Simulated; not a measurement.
**Ni2Si: geometry relaxation (part 2 of 2)**

The same run, continued: Ni2Si (P6₃/mmc, 6 atoms in the cell); DFT PBEsol, scalar-relativistic, plane waves, PAW, no spin polarisation; cutoff 420 eV, 12×12×8 k-mesh, Gaussian smearing of 0.1 eV. The structure derives from an entry of the Crystallography Open Database.

Geometry of the input (Å; fractional positions):
```
3.8360  0.0000  0.0000
-1.9180  3.3221  0.0000
0.0000  0.0000  4.9480
Si 0.3333  0.6667  0.7500
Si 0.6667  0.3333  0.2500
Ni 0.0000  0.0000  0.0000
Ni 0.0000  0.0000  0.5000
Ni 0.3333  0.6667  0.2500
Ni 0.6667  0.3333  0.7500
```

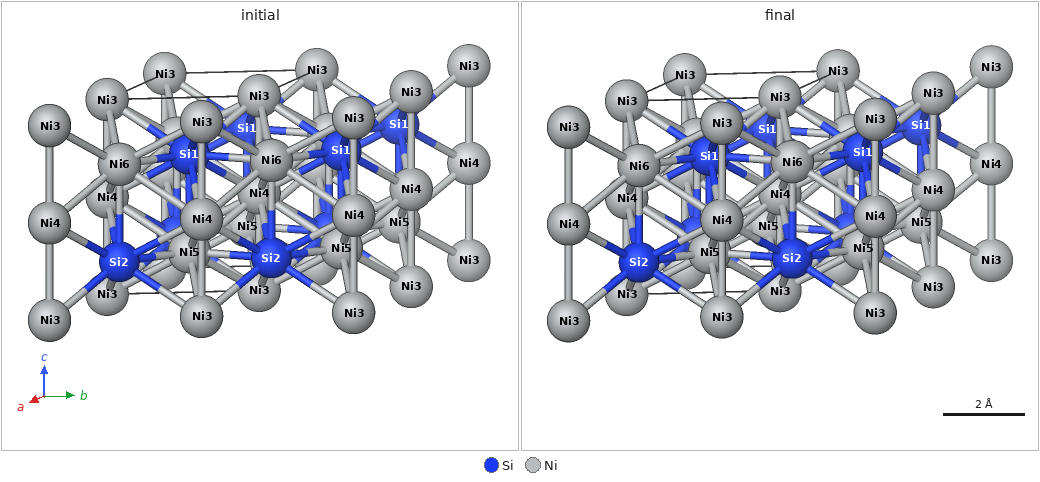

**Figure 1.** Before (left) and after (right) the relaxation, at one scale (ball-and-stick view of the cell of the calculation, repeated 2 × 2 × 1, seen slightly off an axis). No atom moves by more than 0.005 Å relative to the cell. The volume changes by +1.1 %, with a = b 3.836 → 3.868 Å (+0.8 %), c 4.948 → 4.917 Å (−0.6 %). Among the contacts that change: Si1–Ni6 2.215 → 2.233 Å, Ni3–Ni4 2.474 → 2.458 Å, Si1–Ni5 2.474 → 2.458 Å, Ni3–Ni5 2.537 → 2.549 Å. The space group stays P6_3/mmc (No. 194). The energy falls by 14.5 meV per cell of the calculation in 3 geometry steps. All forces vanish by symmetry, so only the cell relaxes. Pressure: 2.88 GPa at the start and −0.01 GPa at the end. A last SCF at the same geometry on a re-selected plane-wave basis shifts the energy by −0.3 meV per cell of the calculation. (Atoms are counted from 1 in the order of the input.)

```
basis re-selected at this cell: Δ(F+E_penalty+E_count) = -2.872e-4 eV, ΔP = +0.003 GPa vs the last step (what re-selecting the basis moved, of the pressure what is left beyond the Pulay correction that the steps carried, after the strain that the cell walked since its last selection, with what the two solves' SCF thresholds leave and, on support functions, any second-order correction that the steps lacked; it is no measure of the basis error at this ecutwfc). This SCF's stress stands 2.40e-2 GPa from its target on what of the cell is left free (relax.cell.stress_tol is 5.00e-2 GPa) and its largest allowed force component is 1.77e-16 eV/Å (relax.f_tol is 5.00e-3 eV/Å): within both
SCF converged after 8 iterations
Free energy (F): -24466.355632 eV
Harris-Foulkes:  -24466.355632 eV  (|F-HF|=0.00e0)
Internal energy: -24466.338175 eV  (E = F + TS)
E sigma→0 (E₀):  -24466.346903 eV
Entropy (-TS):   -0.017457 eV (-2.909 meV/atom)
Fermi energy:    17.653473 eV
--- Per-component energies (eV) ---
  E_band       = -1106.773912
  E_kinetic    = 1233.106079
  E_local      = -15776.825063  (includes V_loc(G=0)·N_el)
  E_nonlocal   = 2601.555564
  E_hartree    = 6745.029278
  E_xc         = -455.348575
  E_vxc        = -541.748857  (∫ρ·V_xc dr)
  E_paw        = -7385.043450  (= ΣΔE_a)
  E_vpaw       = -2112.922125  (= ΣTr[D̂ρ^β])
  E_aug_tail   = 0.001932  (compensation charges beyond the density's cutoff)
  E_ewald      = -11429.666216
  E_core_change = 0.852277  (= ΣΔE_core)
  E_smearing   = -0.017457  (= −TS)
  E_closure    = 0.000000  (closes the sum)
  Σ components = -24466.355632   (vs F -24466.355632, Δ=0.00e0)
--- Forces (eV/Å), atoms counted from 1 ---
  atom   1  Si     0.00000000    -0.00000000     0.00000000
  atom   2  Si     0.00000000     0.00000000    -0.00000000
  atom   3  Ni     0.00000000     0.00000000     0.00000000
  atom   4  Ni     0.00000000     0.00000000     0.00000000
  atom   5  Ni     0.00000000    -0.00000000     0.00000000
  atom   6  Ni     0.00000000     0.00000000    -0.00000000
  max |Σ_I F_I| component: 5.55e-17 eV/Å
--- Stress (GPa, compression-positive) ---
       -0.007135       0.000000       0.000000
        0.000000      -0.007135       0.000000
        0.000000       0.000000      -0.023995
  P = ⅓ Tr σ = -0.0128 GPa (-0.128 kbar)
--- Band table (eV; the first three rows and the last of 95) ---
  k-point 0: bands = ["-85.6223", "-85.6213", "-85.3787", "-85.3657", "-46.2393", "-46.2393", "-46.2349", "-46.2349", "-46.1009", "-46.0972", "-46.0249", "-45.9167", "-45.9167", "-45.9099", "-45.9099", "-45.8862", "4.8040", "9.3277", "11.0147", "12.4170", "12.4170", "13.5934", "13.5934", "13.6510", "13.7751", "13.7751", "14.3014", "14.3014", "15.5874", "15.5874", "15.7197", "16.2414", "16.2414", "16.2568", "16.2568", "16.3364", "17.0136", "17.0136", "17.7960", "20.3738", "20.3794", "20.3794", "20.5341", "20.5341", "20.9299", "21.9422", "21.9422", "23.2785"]
  k-point 1: bands = ["-85.6223", "-85.6213", "-85.3782", "-85.3662", "-46.2391", "-46.2391", "-46.2351", "-46.2351", "-46.1009", "-46.0975", "-46.0195", "-45.9165", "-45.9165", "-45.9101", "-45.9101", "-45.8914", "4.9001", "8.8349", "11.4401", "12.4370", "12.4370", "13.4117", "13.4117", "13.6704", "13.9331", "13.9331", "14.2998", "14.2998", "15.6475", "15.6475", "15.6874", "16.2420", "16.2420", "16.2510", "16.2510", "16.3809", "16.9644", "16.9644", "17.9425", "20.3736", "20.4822", "20.4822", "20.5585", "20.5585", "20.7545", "21.8281", "21.8281", "23.4648"]
  k-point 2: bands = ["-85.6222", "-85.6214", "-85.3768", "-85.3676", "-46.2386", "-46.2386", "-46.2355", "-46.2355", "-46.1008", "-46.0980", "-46.0043", "-45.9157", "-45.9157", "-45.9109", "-45.9109", "-45.9064", "5.1862", "7.9549", "12.1354", "12.4978", "12.4978", "13.1662", "13.1662", "13.6850", "14.1079", "14.1079", "14.2977", "14.2977", "15.6304", "15.8124", "15.8124", "16.2376", "16.2376", "16.2447", "16.2447", "16.3462", "16.8236", "16.8236", "18.5109", "20.4143", "20.4145", "20.6345", "20.6345", "20.7870", "20.7870", "21.5581", "21.5581", "23.7554"]
  k-point 94: bands = ["-85.6215", "-85.6215", "-85.3725", "-85.3725", "-46.2400", "-46.2400", "-46.2379", "-46.2379", "-46.1029", "-46.1029", "-45.9532", "-45.9532", "-45.9170", "-45.9170", "-45.9062", "-45.9062", "8.7319", "8.7319", "10.8023", "10.8023", "11.6152", "11.6152", "13.6613", "13.6613", "14.4114", "14.4114", "14.7017", "14.7017", "15.0591", "15.0591", "15.3237", "15.3237", "15.9347", "15.9347", "16.2635", "16.2635", "16.3253", "16.3253", "16.4829", "16.4829", "17.4371", "17.4371", "23.1861", "23.1861", "23.8679", "23.8679", "25.5963", "25.5963"]
--- Relaxed structure (4 steps of the walk, 4 accepted, 1 SCFs on fresh bases) ---
  F+E_penalty+E_count = -24466.35563153 eV   max|allowed force component| = 1.773e-16 eV/Å   (the final SCF, on the basis selected at the relaxed cell)
  cell:  # Å, volume = 63.7245 Å³
    - [3.86846365677561, 2.4748673402143077e-34, 4.795055471665221e-34]
    - [-1.934231828387805, 3.3501878003845236, -2.542297482105948e-35]
    - [6.185073960002681e-34, 3.192296237420739e-34, 4.91698527681915]
  atoms:
    - { symbol: Si, position: [0.33333333333333337, 0.6666666666666667, 0.7500000000000001] }
    - { symbol: Si, position: [0.6666666666666666, 0.33333333333333337, 0.25000000000000006] }
    - { symbol: Ni, position: [-2.58900343473866e-36, -3.8649169437660013e-35, -3.9066999892593765e-38] }
    - { symbol: Ni, position: [-3.347116256818271e-35, -1.0691058840368783e-50, 0.5000000000000001] }
    - { symbol: Ni, position: [0.33333333333333337, 0.6666666666666667, 0.25000000000000006] }
    - { symbol: Ni, position: [0.6666666666666666, 0.33333333333333337, 0.7500000000000001] }
```

Trajectory as extended XYZ (Å, eV, eV/Å), 5 frames, from step=1 to step=5
```
6
Lattice="3.8360 0.0000 0.0000 -1.9180 3.3221 0.0000 0.0000 0.0000 4.9480" Properties=species:S:1:pos:R:3:forces:R:3 step=1 energy=-24466.34088 pressure_GPa=2.88
Si    0.0000    2.2147    3.7110    0.0000   0.0000   0.0000
Si    1.9180    1.1074    1.2370    0.0000   0.0000   0.0000
Ni    0.0000    0.0000    0.0000    0.0000   0.0000   0.0000
Ni    0.0000    0.0000    2.4740    0.0000   0.0000   0.0000
Ni    0.0000    2.2147    1.2370    0.0000   0.0000   0.0000
Ni    1.9180    1.1074    3.7110    0.0000   0.0000   0.0000
6
Lattice="3.8502 0.0000 0.0000 -1.9251 3.3344 0.0000 0.0000 0.0000 4.9397" Properties=species:S:1:pos:R:3:forces:R:3 step=2 energy=-24466.35073 pressure_GPa=1.35
Si    0.0000    2.2229    3.7048    0.0000   0.0000   0.0000
Si    1.9251    1.1115    1.2349    0.0000   0.0000   0.0000
Ni    0.0000    0.0000    0.0000    0.0000   0.0000   0.0000
Ni    0.0000    0.0000    2.4698    0.0000   0.0000   0.0000
Ni    0.0000    2.2229    1.2349    0.0000   0.0000   0.0000
Ni    1.9251    1.1115    3.7048    0.0000   0.0000   0.0000
6
Lattice="3.8678 0.0000 0.0000 -1.9339 3.3496 0.0000 0.0000 0.0000 4.9192" Properties=species:S:1:pos:R:3:forces:R:3 step=3 energy=-24466.35533 pressure_GPa=-0.03
Si    0.0000    2.2331    3.6894    0.0000   0.0000   0.0000
Si    1.9339    1.1165    1.2298    0.0000   0.0000   0.0000
Ni    0.0000    0.0000    0.0000    0.0000   0.0000   0.0000
Ni    0.0000    0.0000    2.4596    0.0000   0.0000   0.0000
Ni    0.0000    2.2331    1.2298    0.0000   0.0000   0.0000
Ni    1.9339    1.1165    3.6894    0.0000   0.0000   0.0000
6
Lattice="3.8685 0.0000 0.0000 -1.9342 3.3502 0.0000 0.0000 0.0000 4.9170" Properties=species:S:1:pos:R:3:forces:R:3 step=4 energy=-24466.35534 pressure_GPa=-0.02
Si    0.0000    2.2335    3.6877    0.0000   0.0000   0.0000
Si    1.9342    1.1167    1.2292    0.0000   0.0000   0.0000
Ni    0.0000    0.0000    0.0000    0.0000   0.0000   0.0000
Ni    0.0000    0.0000    2.4585    0.0000   0.0000   0.0000
Ni    0.0000    2.2335    1.2292    0.0000   0.0000   0.0000
Ni    1.9342    1.1167    3.6877    0.0000   0.0000   0.0000
6
Lattice="3.8685 0.0000 0.0000 -1.9342 3.3502 0.0000 0.0000 0.0000 4.9170" Properties=species:S:1:pos:R:3:forces:R:3 step=5 energy=-24466.35563 pressure_GPa=-0.01
Si    0.0000    2.2335    3.6877    0.0000   0.0000   0.0000
Si    1.9342    1.1167    1.2292    0.0000   0.0000   0.0000
Ni    0.0000    0.0000    0.0000    0.0000   0.0000   0.0000
Ni    0.0000    0.0000    2.4585    0.0000   0.0000   0.0000
Ni    0.0000    2.2335    1.2292    0.0000   0.0000   0.0000
Ni    1.9342    1.1167    3.6877    0.0000   0.0000   0.0000
```

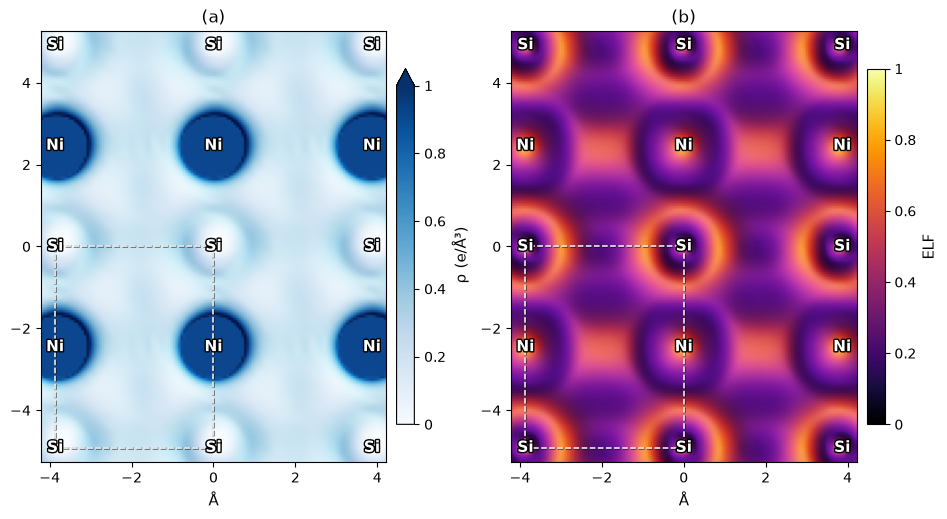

**Figure 2.** (a) valence electron density; (b) ELF on the (010) plane of the conventional cell. The section cuts through Si and Ni sites. Si–Ni (2.46 Å): the density is about 0.36 e/Å³ at the midpoint; the ELF is about 0.40 at the midpoint. Away from the nuclei the density in this plane falls to 0.23 e/Å³ at its lowest. The strong features right at Ni lie inside the PAW spheres (semicore, d or f shells) and say nothing about bonding. The plotted fields are those of the smooth pseudo-waves, so they aren't physical inside the PAW spheres.

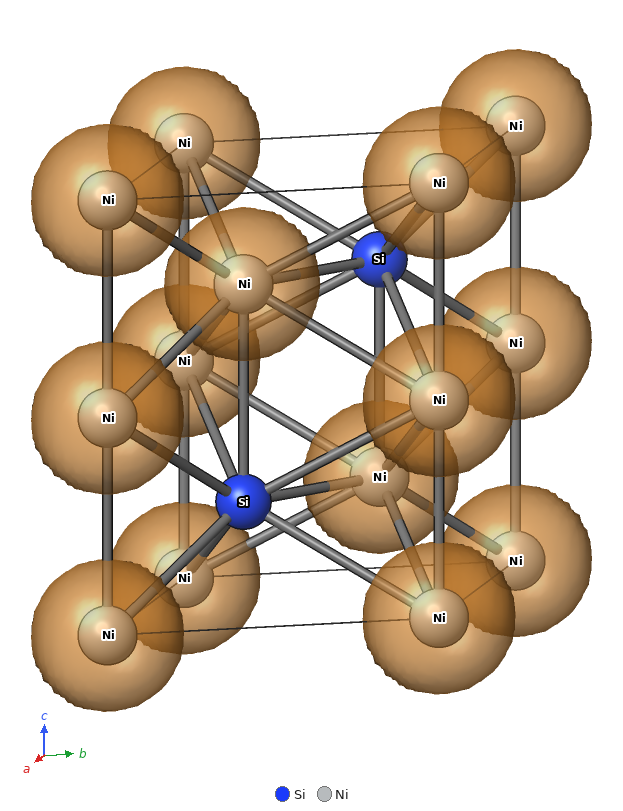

**Figure 3.** Isosurface of the valence electron density at 0.8 e/Å³ (orange), seen slightly off an axis. Sticks mark near contacts. The outline is the cell set on symmetry axes. At this value the density breaks into separate islands; it holds about 75 % of the electrons treated as valence (semicore included). It is pinched off along the Si–Ni (2.23 Å), Ni–Ni (2.46 Å), Si–Ni (2.46 Å) and Si–Ni (2.55 Å) contacts. On the grid the lowest density along these lines, outside the cores, is 0.48 e/Å³ (Si–Ni, 2.23 Å), 0.35 e/Å³ (Ni–Ni, 2.46 Å), 0.34 e/Å³ (Si–Ni, 2.46 Å) and 0.33 e/Å³ (Si–Ni, 2.55 Å).

Key numbers

| quantity | value |
| --- | --- |
| outcome | converged |
| space group (tolerance 0.01 Å) | P6₃/mmc (194) |
| electrons treated | 80 |
| free energy | −24466.3556 eV |
| Fermi energy | 17.653 eV |
| gap on the k-point mesh | none (metallic) |
| pressure | −0.01 GPa |
| final volume | 63.72 Å³ |
| largest force (length of the vector) at the end | under 0.001 eV/Å |
| final cell | a = 3.868 Å, b = 3.868 Å, c = 4.917 Å, α = 90.00°, β = 90.00°, γ = 120.00° |
| wall time | 51 s (CPU time 100 s) |
| peak memory | 0.51 GiB |

The run has no spin polarisation, so a magnetic state may lie lower.

Hardware: one thread of Arm Neoverse V2. The host was shared, and the program was a development build.
